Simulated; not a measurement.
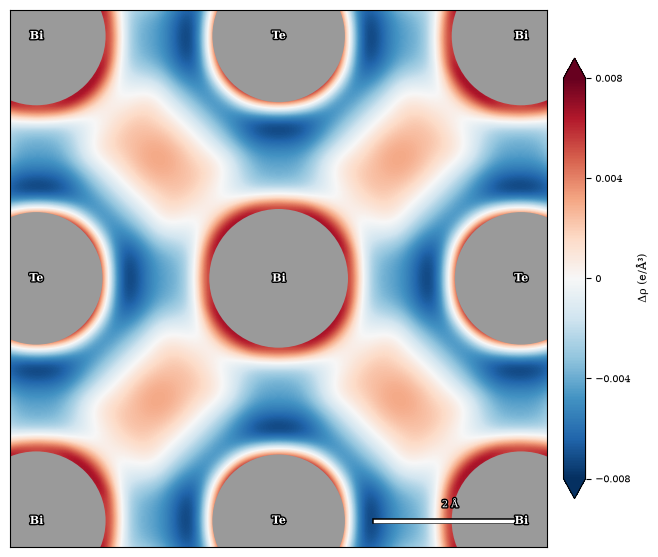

BiTe: difference of two self-consistent densities at the same geometry, ρ(PBEsol) − ρ(r2SCAN), on the (001) plane of the conventional cell. Grey discs cover the cores, where the PAW densities can't be compared. Cores are masked to 0.9 Å (Bi) and 0.9 Å (Te).

Space group Fm-3m. Spin-orbit coupling, left out here, splits and shifts the levels of such heavy elements, by tenths of an eV up to several eV.

Both runs: unnamed code, scalar-relativistic, plane waves and PAW, cutoffs of 420 and 500 eV, same k-points and PAW files (made with PBE).

Question: How does the change of level move the electrons?

Answer: Against r2SCAN, and outside the masked cores, the largest gain lies at the edge of the masked core of Bi, and the largest loss, 0.007 e/Å³, lies 1.2 Å from a tellurium nucleus.
- Bader charges are Bi +0.45 and Te −0.45 e with r2SCAN and Bi +0.40 and Te −0.40 e with PBEsol.
- At this volume the pressure is 0 GPa with r2SCAN and −2 GPa with PBEsol.

Run times: 14 s (PBEsol) and 25 s (base cell), on 1 thread of Arm Neoverse N1 (shared host).
